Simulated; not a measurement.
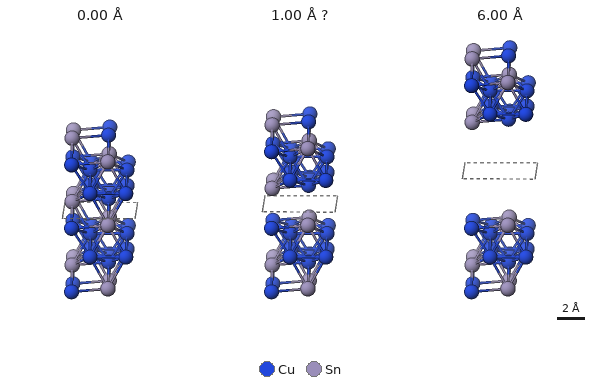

Crystalline Cu3Sn (Pmmn): the crystal is pulled apart rigidly along the normal of the (0 0 1) plane of the conventional cell, at a cut between a plane of Cu/Sn below and one of Cu/Sn above, 1.48 Å apart. One cut stands in each cell, which starts 9.6 Å high; nothing is relaxed, and the dashed outline marks the cut. A ball-and-stick model of the layers on both sides of the cut, seen from the side, nearly along the cut plane.

All numbers below come from DFT PBEsol, scalar-relativistic, plane waves, PAW. Set-up: plane-wave cutoff 420 eV; k-point mesh 9 × 7 × 4; occupations gaussian; smearing width 0.15 eV; no spin polarisation. Energies (free energies at the smearing named) are counted from the relaxed crystal.

```json
{"opening (Å)": "0.00", "ΔE per area (J/m²)": "0.000"}
{"opening (Å)": "0.50", "ΔE per area (J/m²)": "0.461"}
{"opening (Å)": "1.00", "ΔE per area (J/m²)": "?"}
{"opening (Å)": "2.00", "ΔE per area (J/m²)": "1.781"}
{"opening (Å)": "3.00", "ΔE per area (J/m²)": "1.971"}
{"opening (Å)": "6.00", "ΔE per area (J/m²)": "2.018"}
```

Estimate the missing energy from the other rows, and compare with the calculation.

A straight line between the two neighbours gives 0.901 J/m². A cubic through the four nearest rows (0.00, 0.50, 2.00, 3.00) gives, with Lagrange weights, (−0.3333)(0.000) + (1.0667)(0.461) + (0.3333)(1.781) + (−0.0667)(1.971) = 0.954 J/m². The calculation gives 1.111 J/m², so the cubic is 0.157 J/m² too low and the straight line 0.210 J/m² too low, as the curve bends downwards here.

The whole profile:

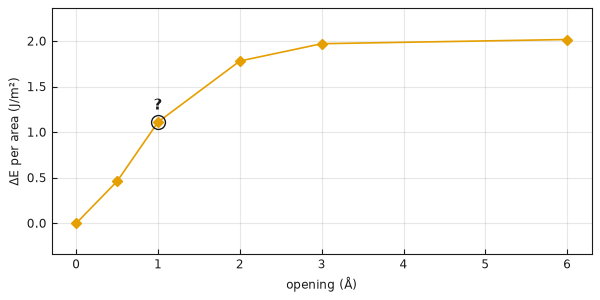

Cost: 6 of the runs behind this (PBEsol single point; inputs of 16 atoms) took 1.7 to 3.2 min of wall time each (median 2 min), on 2 threads of Arm Neoverse V1. Launch command: `dft run input.yaml --threads 2 --pin off --max-ram 5120MiB --backend cpu --events-out ev --progress --plain --runs-dir out`. The hosts were shared, and the program was a development build.
